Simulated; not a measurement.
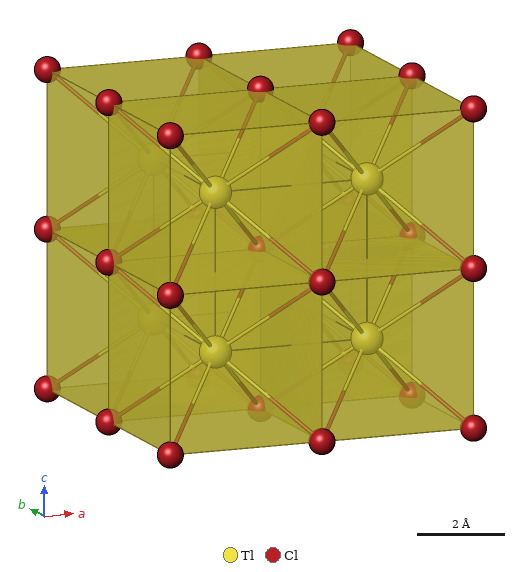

This is a crystal of TlCl (built on the measured structure type). A polyhedral model of the cell of the calculation, seen slightly off an axis.

The calculation used DFT, r2SCAN, plane waves, PAW. Settings: plane-wave cutoff 500 eV; k-point mesh 6 × 6 × 6; occupations fixed; no spin polarisation.

Now this is done to it. The cell is strained by +1.0 % along [1 −1 0], −1.0 % along [1 1 0], none along the third axis (volume 0.0 %), the atoms keeping their fractional coordinates. No relaxation follows.

Input
```yaml
crystal:
  lattice:
    - [3.7936346945, -0.0392641191, 0.0]
    - [-0.0392641191, 3.7936346945, 0.0]
    - [0.0, 0.0, 3.7936346945]
  atoms:
    - { symbol: Tl, position: [0.0, 0.0, 0.0] }
    - { symbol: Cl, position: [0.5, 0.5, 0.5] }
kpoints:
  mp_grid: { grid: [6, 6, 6] }
  band_path:
    path: [[0.0, 0.0, 0.0], [0.0, 0.5, 0.0], [0.5, 0.5, 0.0], [0.5, 0.5, 0.5]]
    npoints: 1
hamiltonian:
  xc: r2scan
scf:
  occupations: { method: fixed }
  n_extra_bands: 4
output:
  forces: true
  stress: true
  eigenvalues: true
```

Run as
```bash
dft run input.yaml --threads 4 --pin off --max-ram 4608MiB --backend cpu --events-out ev --progress --plain --runs-dir out
```

### What is the effect?

The energy changes by less than 1 meV per atom. Pressure: 1.1 GPa before, 1.1 GPa after. The principal stresses (compression positive) are 1.4 GPa along [1 1 0], 1.1 GPa along c, 0.9 GPa along [1 −1 0]. All forces vanish by symmetry. Among the bonded contacts that change: Cl–Tl 3.285 → 3.263 to 3.308 Å. The space group (tolerance 0.01 Å) goes from Pm-3m (No. 221) to Cmmm (No. 65).

Of two timed runs behind this (r2SCAN single point; inputs of 2 atoms), the shorter took 1.1 s of wall time and the longer 3.8 s, on 4 threads of Arm Neoverse V2. The hosts were shared with other jobs. The program was a development build.
